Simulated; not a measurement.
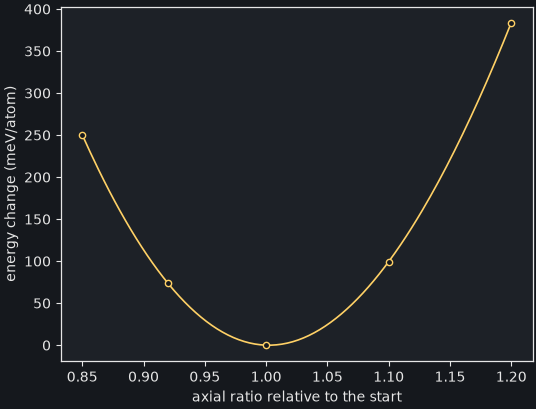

The figure shows the energy change against relative axial ratio for Ir, space group P6_3/mmc (No. 194).

Starting cell:
```
CELL_PARAMETERS angstrom
2.72927 0.00000 0.00000
-1.36463 2.36361 0.00000
0.00000 0.00000 4.42174
ATOMIC_POSITIONS crystal
Ir 0.66667 0.33333 0.75000
Ir 0.33333 0.66667 0.25000
```

Method: deformation of a crystal at fixed volume, lengths along the axis scaled against those across it, fractional coordinates fixed, by plane-wave density functional theory with PAW datasets, free energies less that of the undisturbed cell, pressure positive in compression; scalar-relativistic. Level: r2SCAN, no spin polarisation.

- wave cutoff: 500 eV
- k mesh: 30×30×16
- occupations: Gaussian
- smearing width: 0.15 eV
- k shift: (0, 0, 0) (mesh steps)
- start: relaxed
- path: axial
- axis direction: (0, 0, 1) (Cartesian unit vector)

From this curve and the settings, what does the calculation give for the pressure at the same points?

The pressure goes from 11.4 GPa at relative axial ratio 0.85 to 15.9 GPa at 1.20, not monotonically, with a low of 0.1 GPa at 1.00.

| axial ratio relative to the start | pressure (GPa) |
| --- | --- |
| 0.85 | 11.4 |
| 0.92 | 3.6 |
| 1.00 | 0.1 |
| 1.10 | 3.9 |
| 1.20 | 15.9 |

Caveats: the atomic fractions, and in a volume scan the shape, are frozen while scaling, which makes layered, chain and framework solids too stiff.

Time and hardware: 5 of the runs behind this (r2SCAN single point; inputs of 2 atoms) took 73 s to 1.9 min of wall time each (median 73 s), on one thread of Intel Xeon at 2.5 GHz (Skylake/Cascade Lake). Launch command: `dft run input.yaml --threads 1 --pin off --max-ram 2560MiB --backend cpu --events-out ev --progress --plain --runs-dir out`. The hosts were shared, and the program was a development build.
